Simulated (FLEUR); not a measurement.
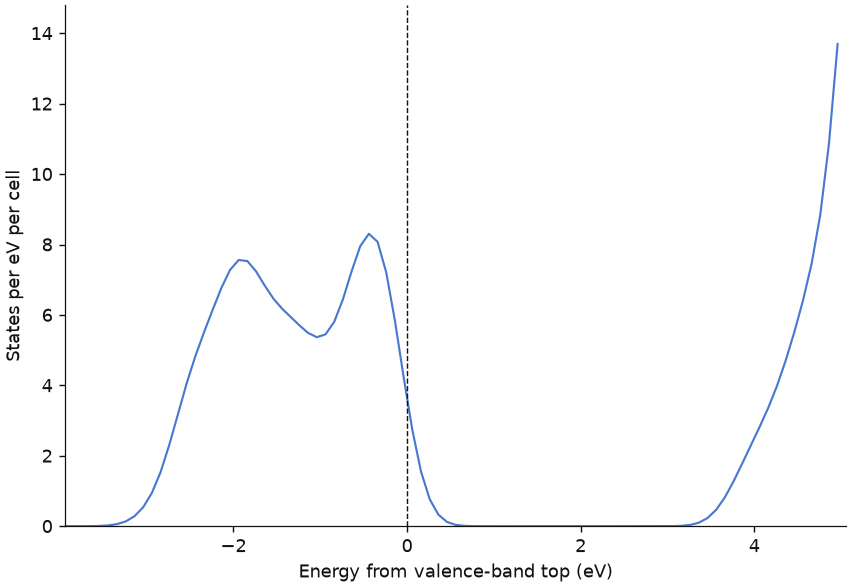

Density of states. Energies are counted from the top of the valence band. The DOS curve is built from the levels of the k mesh with Gaussians 0.55 eV wide, which also blur the band edges; ripples of that width can come from the mesh.

System: La₂O₃, space group P-3m1 (No. 164), 5 atoms in the cell.

```cif
data_structure
_symmetry_space_group_name_H-M 'P-3m1'
_symmetry_Int_Tables_number 164
_cell_length_a 3.9308
_cell_length_b 3.9308
_cell_length_c 6.1120
_cell_angle_alpha 90.000
_cell_angle_beta 90.000
_cell_angle_gamma 120.000
_cell_volume 81.78
loop_
_atom_site_label
_atom_site_type_symbol
_atom_site_symmetry_multiplicity
_atom_site_Wyckoff_symbol
_atom_site_fract_x
_atom_site_fract_y
_atom_site_fract_z
_atom_site_occupancy
La1 La 2 d 0.33333 0.66667 0.24624 1
O1 O 1 a 0.00000 0.00000 0.00000 1
O2 O 2 d 0.33333 0.66667 0.64589 1
```

FLEUR MaX-R8.1 (later development tree); LDA, all-electron, no spin polarisation, no spin-orbit coupling, 8×8×5 k mesh.

Question: Is there a gap at the Fermi level, and how wide?

Answer: There is a gap; over the k points computed it is 3.73 eV (indirect; the smallest direct gap on the k mesh is 3.92 eV).

Spin-orbit coupling is left out, which matters for La. Semilocal functionals put the empty 4f levels of La too low. LDA, GGA and most meta-GGA functionals understate gaps. The cell is a database's computed one.

Run time: a run of the LDA band structure behind this (5 atoms in its input) took 89 s of wall time on 4 MPI ranks of Arm Neoverse V1. The command was `inpgen -f crystal.txt -profile fastHighL; mpirun -n 4 fleur_MPI -pe_per_kpt 1; mpirun -n 4 fleur_MPI -pe_per_kpt 1 (bands)`. The host was shared, so the time is rough.
